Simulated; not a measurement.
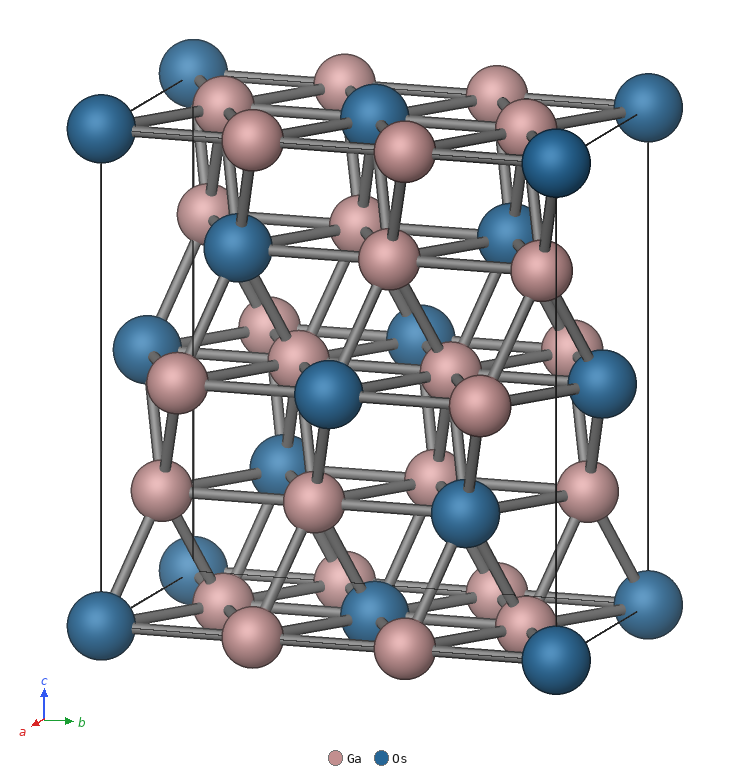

The crystal in a ball-and-stick representation, seen slightly off an axis. The edges of the conventional unit cell are marked.

Ga2Os, space group Fddd (No. 70), a = 4.718 Å, b = 8.257 Å, c = 8.706 Å, α = 90.00°, β = 90.00°, γ = 90.00°. The cell started as a structure listed in the Materials Project. Earlier steps of the study, as a rule a relaxation of our own, may have changed the cell and positions, so they can lie some per cent off the listed ones. A calculation with the program used it as input.

This one geometry was computed with an electronic-structure code (DFT, plane waves, PAW) at six levels of theory: Hartree-Fock, PBE, HSE06, dielectric-dependent PBE0 (fraction 1/eps_inf of PBE), PBE with spin-orbit coupling and r2SCAN. It was relaxed beforehand with r2SCAN.

### Which level gives the highest pressure at this volume, and what does that say about its equilibrium volume?

Highest: PBE (5.8 GPa) and PBE with spin-orbit coupling (6.0 GPa), which points to the largest equilibrium volume. Lowest, with the smallest volume: HSE06 (-0.4 GPa) and r2SCAN (0.0 GPa). Levels within 0.5 GPa of each other can't be told apart.

### How does the band gap change with the level of theory?

PBE with spin-orbit coupling: a gap of 0.66 eV, indirect; PBE: a gap of 0.72 eV, indirect; dielectric-dependent PBE0 (fraction 1/eps_inf of PBE): a gap of 0.91 eV, indirect; r2SCAN: a gap of 0.91 eV, indirect; HSE06: a gap of 1.29 eV, indirect; Hartree-Fock: a gap of 5.78 eV, indirect.

### Collect the results in a table.

| level | cutoff (eV) | k-mesh of the run's cell | gap (eV) | pressure (GPa) |
| --- | --- | --- | --- | --- |
| Hartree-Fock | 420 | 4×4×4 | 5.78 | 4.8 |
| PBE | 420 | 8×8×8 | 0.72 | 5.8 |
| HSE06 | 420 | 4×4×4 | 1.29 | -0.4 |
| dielectric-dependent PBE0 (fraction 1/eps_inf of PBE) | 420 | 4×4×4 | 0.91 | 4.7 |
| PBE with spin-orbit coupling | 420 | 8×8×8 | 0.66 | 6.0 |
| r2SCAN | 500 | 8×8×8 | 0.91 | 0.0 |

Gaps are taken on the k-mesh, the band path or extra points of each run.

Cost: 6 timed runs behind this (inputs of 6 atoms) needed 2.6 to 79 s of wall time each (median 30 s), on 4 threads of AMD EPYC 9R45 (Zen 5). Of these: PBE band structure, 2.6 s; r2SCAN single point, 5.5 s; HSE06 single point, 44 s. Launch command: `dft run input.yaml --threads 4 --pin off --max-ram 5529MiB --backend cpu --events-out ev --progress --plain --runs-dir out`. This isn't a like-for-like benchmark. The hosts were shared, and the program was a development build.
